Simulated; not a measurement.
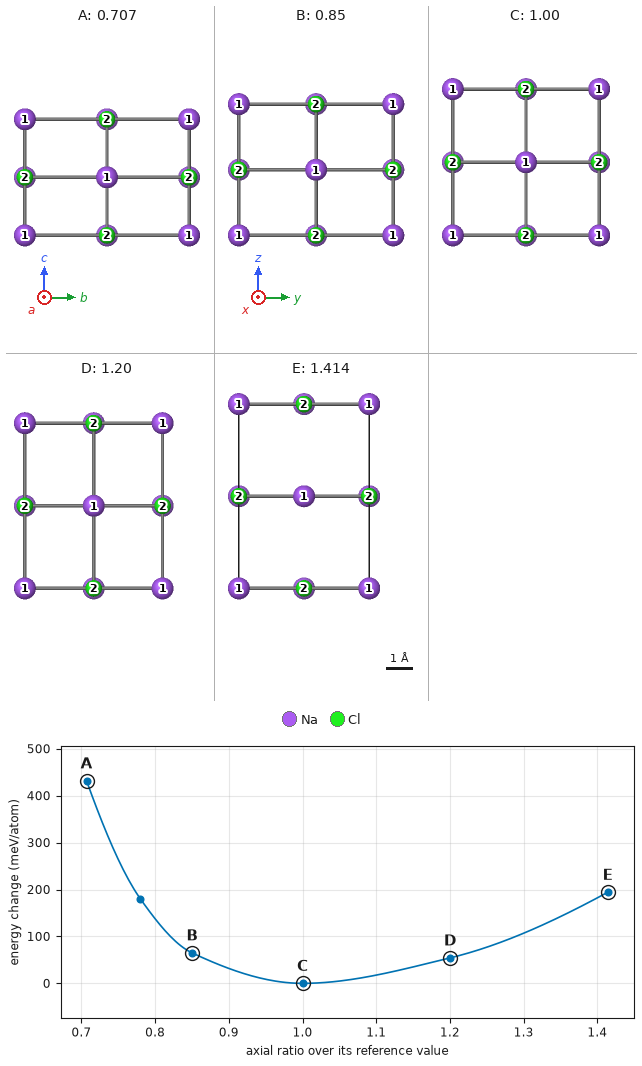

Crystalline NaCl (Fm-3m): the ratio of the cell's length along z to its lengths across, counted as 1 for the reference, is changed at fixed volume (a tetragonal or Bain path), with the atoms kept at their fractional coordinates. x, y and z are the Cartesian axes of the input. The lettered frames are marked on the plot. Style: ball-and-stick. Shown: the conventional cell (4 times the calculation's cell), along the a axis. Lengths and directions refer to the drawn axes.

Method: DFT r2SCAN, scalar-relativistic, plane waves, PAW. Set-up: plane-wave cutoff 500 eV; k-point mesh 8 × 8 × 8; occupations gaussian; smearing width 0.05 eV; no spin polarisation. Energies (free energies at the smearing named) are counted from the cell as listed in its source, which wasn't relaxed.

**Read off the main features of the energy profile.**

Of the computed points the lowest is at the relative ratio 1.00, 0 meV/atom. The unrelaxed reference is under a pressure of −0.8 GPa. The distortion takes the space group from Fm-3m to I4/mmm. At the relative ratio 1.414 the cell of the drawing goes a 5.663 → 5.046 Å, b 5.663 → 5.046 Å, c 5.663 → 7.135 Å.

The computed points:

```
axial ratio over its reference value  energy change (meV/atom)
                               0.707                       432
                               0.780                       180
                               0.850                        65
                               1.000                         0
                               1.200                        54
                               1.414                       194
```

Run times: 6 of the runs behind this (r2SCAN single point; inputs of 2 atoms) needed 2.4 to 4.7 s of wall time each (median 4.4 s), on one thread (processor not recorded). The program was a development build.
